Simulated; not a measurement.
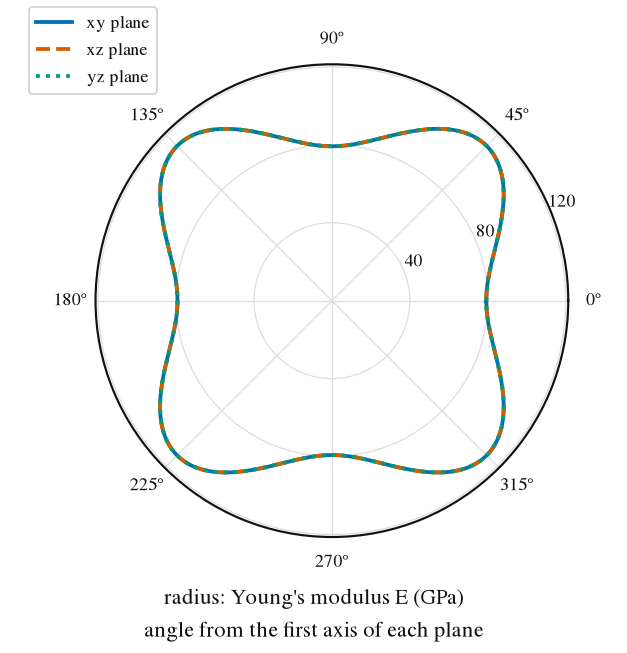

Plotted: Young's modulus as a function of direction in the xy, xz and yz planes.

How it was computed, with an electronic-structure code: plane-wave density functional theory, PAW datasets, Gaussian smearing 0.05 eV: elastic constants from the stress of strained cells with relaxed atoms, Voigt order in the Cartesian frame of the cell vectors, engineering shear strains. Level: PBEsol, no spin polarisation.

For which of these solids was it computed?
A. GaAs, F-43m (No. 216), 22.7 Å³/atom
B. LuAs, F-43m (No. 216), 30.7 Å³/atom
C. AlN, Fm-3m (No. 225), 8.3 Å³/atom

A, GaAs: E along x, y, z: 79.2, 79.2, 79.2 GPa. The others give: AlN, E along x, y, z: 363, 363, 363 GPa; LuAs, E along x, y, z: 9.42, 9.42, 9.42 GPa.

Cost: 3 timed runs behind this (PBEsol elastic-constant; inputs of 2 atoms) needed 6.2 to 76 s of wall time each, on 4 threads (processor not recorded). The program was a development build.
